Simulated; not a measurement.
**Ni3Si: 6 runs along one coordinate**

System: Ni3Si (P-4m2, 8 atoms in the cell).
Method: DFT PBEsol, scalar-relativistic, plane waves, PAW, no spin polarisation.

The 6 runs differ only in the geometry, by a shift of atoms along one path in a fixed cell. The shift s is measured from run 4: Ni4 moves along the Cartesian direction (0.00, 0.00, 1.00), and Ni3, Ni5 and Ni6 with it in fixed proportion. The structure derives from an entry of the Crystallography Open Database.

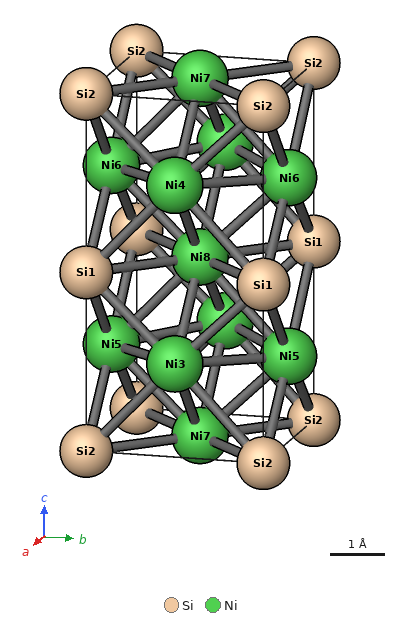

Figure 1. The structure of run 4 (ball-and-stick view of the cell of the calculation, seen slightly off an axis; atoms are numbered from 1 in the order of the input). An atom can appear more than once, as a periodic image.

## Input of run 4
```yaml
crystal:
  lattice:
    - [3.46124576, 0.0, 0.0]
    - [0.0, 3.46124576, 0.0]
    - [0.0, 0.0, 6.9224915201]
  atoms:
    - { symbol: Si, position: [0.0, 0.0, 0.5] }
    - { symbol: Si, position: [0.0, 0.0, 0.0] }
    - { symbol: Ni, position: [0.0, 0.5, 0.2608342495] }
    - { symbol: Ni, position: [0.0, 0.5, 0.7608342495] }
    - { symbol: Ni, position: [0.5, 0.0, 0.2391657505] }
    - { symbol: Ni, position: [0.5, 0.0, 0.7391657505] }
    - { symbol: Ni, position: [0.5, 0.5, 0.0] }
    - { symbol: Ni, position: [0.5, 0.5, 0.5] }
basis:
  ecutwfc: 420
kpoints:
  mp_grid: { grid: [14, 14, 8] }
hamiltonian:
  xc: pbesol
scf:
  occupations: { method: gaussian, width: 0.15 }
output:
  forces: true
  stress: true
  eigenvalues: true
```

Command:
```bash
dft run input.yaml --threads 2 --pin off --max-ram 5120MiB --backend cpu --events-out ev --progress --plain --runs-dir out
```

Run 2 differs from it as follows:
```diff
-    - { symbol: Ni, position: [0.0, 0.5, 0.2608342495] }
-    - { symbol: Ni, position: [0.0, 0.5, 0.7608342495] }
-    - { symbol: Ni, position: [0.5, 0.0, 0.2391657505] }
-    - { symbol: Ni, position: [0.5, 0.0, 0.7391657505] }
+    - { symbol: Ni, position: [0.0, 0.5, 0.2413326004] }
+    - { symbol: Ni, position: [0.0, 0.5, 0.7413326004] }
+    - { symbol: Ni, position: [0.5, 0.0, 0.2586673996] }
+    - { symbol: Ni, position: [0.5, 0.0, 0.7586673996] }
```

## Results, with one run withheld

| run | shift s of Ni4 (Å) | free energy per atom, from the lowest run given (meV) | pressure (GPa) | force along the path (eV/Å) |
| --- | --- | --- | --- | --- |
| 1 | −0.1950 | 31.57 | 1.96 | 4.483 |
| 2 | −0.1350 | ? | ? | ? |
| 3 | −0.0450 | 0.00 | 0.10 | −1.122 |
| 4 | 0.0000 | 11.05 | 0.75 | −2.808 |
| 5 | 0.0150 | 16.84 | 1.09 | −3.369 |
| 6 | 0.0300 | 23.69 | 1.49 | −3.927 |

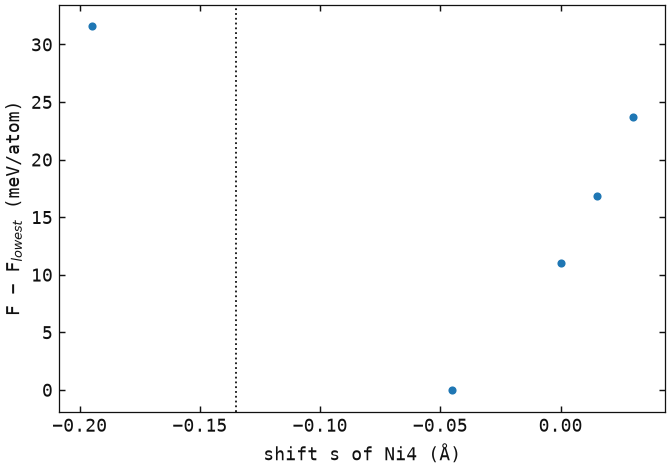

Figure 2. Free energy per atom of the runs given; the dotted line marks run 2.

What should run 2 give?

A cubic polynomial in the coordinate, fitted to the 5 runs given, misses them by under 0.01 meV per atom. With x = s + 0.0390, it reads F = 0.92517 + 168.22 x + 2341.6 x² + 25.876 x³ (meV per atom). At run 2 it gives 6.33 meV per atom, and the run itself gives 6.31. The slope of the fit gives a force −dF/ds of 2.245 eV/Å along the path (summed over the atoms that move), and the printed forces give 2.246 eV/Å. The fit has its minimum at s = −0.0749 Å.

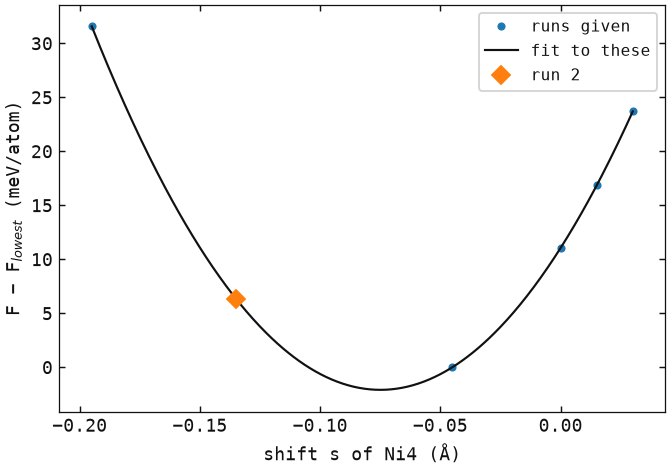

Figure 3. The fit and the withheld run.

## Output, shortened to warnings, some set-up lines, iterations and results (run 2)
```
Basis set: ecut = 420 eV, 1619 PW (Γ), exchange–correlation on 48×48×96 points (8 copies of the dense FFT grid, shifted against one another)
Symmetry: 16 space group operations
k-points: 180 of 1568 (time reversal used)
Initial density: superposition of atomic densities (neutral atoms: chi_scale 0, normalization atom), corrected by the library's trained network
[...]
SCF iter   1: F=—  HF=-36077.058407 eV  |F-HF|=—  |Δ(HF+E_count)|=         —  Δρ=2.16e-2  dr2=1.95e-1  ethr=1.77e-3  ⟨swp⟩=5.1  Hψ=43351  notcnv=0  defer=34
SCF iter   2: F=—  HF=-36077.021001 eV  |F-HF|=—  |Δ(HF+E_count)|=   3.74e-2  Δρ=4.99e-3  dr2=1.22e-2  ethr=1.68e-4  ⟨swp⟩=2.1  Hψ=23421  notcnv=0  defer=667
SCF iter   3: F=—  HF=-36077.018129 eV  |F-HF|=—  |Δ(HF+E_count)|=   2.87e-3  Δρ=1.68e-3  dr2=2.17e-3  ethr=1.05e-5  ⟨swp⟩=2.1  Hψ=15182  notcnv=0  defer=667
SCF iter   4: F=—  HF=-36077.017302 eV  |F-HF|=—  |Δ(HF+E_count)|=   8.26e-4  Δρ=5.21e-4  dr2=3.01e-4  ethr=1.87e-6  ⟨swp⟩=2.0  Hψ=17094  notcnv=0  defer=667
SCF iter   5: F=—  HF=-36077.017245 eV  |F-HF|=—  |Δ(HF+E_count)|=   5.79e-5  Δρ=8.64e-5  dr2=1.37e-5  ethr=2.59e-7  ⟨swp⟩=2.0  Hψ=16030  notcnv=0  defer=667
SCF iter   6: F=—  HF=-36077.017209 eV  |F-HF|=—  |Δ(HF+E_count)|=   3.51e-5  Δρ=2.90e-5  dr2=3.82e-7  ethr=1.18e-8  ⟨swp⟩=2.0  Hψ=17989  notcnv=0  defer=667
SCF iter   7: F=-36077.017209 eV  HF=-36077.017209 eV  |F-HF|=1.40e-8  |Δ(HF+E_count)|=   4.31e-8  Δρ=7.35e-6  dr2=2.72e-8  ethr=8.62e-11  ⟨swp⟩=9.2  Hψ=55965  notcnv=0
SCF 1 converged in 7 iterations: F = -36077.017209 eV  dr2 = 2.72e-8
SCF converged after 7 iterations
Free energy (F): -36077.017209 eV
Harris-Foulkes:  -36077.017209 eV  (|F-HF|=1.40e-8)
Internal energy: -36076.974352 eV  (E = F + TS)
E sigma→0 (E₀):  -36076.995781 eV
Entropy (-TS):   -0.042857 eV (-5.357 meV/atom)
Fermi energy:    18.223152 eV
--- Per-component energies (eV) ---
  E_band       = -1612.275519
  E_kinetic    = 1800.623671
  E_local      = -22895.034235  (includes V_loc(G=0)·N_el)
  E_nonlocal   = 3867.122263
  E_hartree    = 9763.576594
  E_xc         = -626.966493
  E_vxc        = -763.956601  (∫ρ·V_xc dr)
  E_paw        = -10568.453895  (= ΣΔE_a)
  E_vpaw       = -3148.187862  (= ΣTr[D̂ρ^β])
  E_aug_tail   = 0.003039  (compensation charges beyond the density's cutoff)
  E_ewald      = -17419.092151
  E_core_change = 1.246854  (= ΣΔE_core)
  E_smearing   = -0.042857  (= −TS)
  E_closure    = -0.000000  (closes the sum)
  Σ components = -36077.017209   (vs F -36077.017209, Δ=0.00e0)
--- Forces (eV/Å), atoms counted from 1 ---
  atom   1  Si    -0.00000000     0.00000000    -0.00000000
  atom   2  Si    -0.00000000     0.00000000    -0.00000000
  atom   3  Ni    -0.00000000    -0.00000000     0.56151945
  atom   4  Ni    -0.00000000    -0.00000000     0.56151945
  atom   5  Ni    -0.00000000     0.00000000    -0.56151945
  atom   6  Ni    -0.00000000     0.00000000    -0.56151945
  atom   7  Ni     0.00000000     0.00000000    -0.00000000
  atom   8  Ni     0.00000000     0.00000000    -0.00000000
  max |Σ_I F_I| component: 1.39e-16 eV/Å
--- Stress (GPa, compression-positive) ---
        0.435004       0.000000      -0.000000
        0.000000       0.435004       0.000000
       -0.000000       0.000000       0.543184
  P = ⅓ Tr σ = 0.4711 GPa (4.711 kbar)
```

Notes: The run has no spin polarisation, so a magnetic state may lie lower.

Time and hardware: 6 timed runs behind this (PBEsol single point; inputs of 8 atoms) needed 27 to 28 s of wall time each (median 27 s), on 2 threads of Intel Xeon Platinum 8488C (Sapphire Rapids). The hosts were shared with other jobs. The program was a development build.
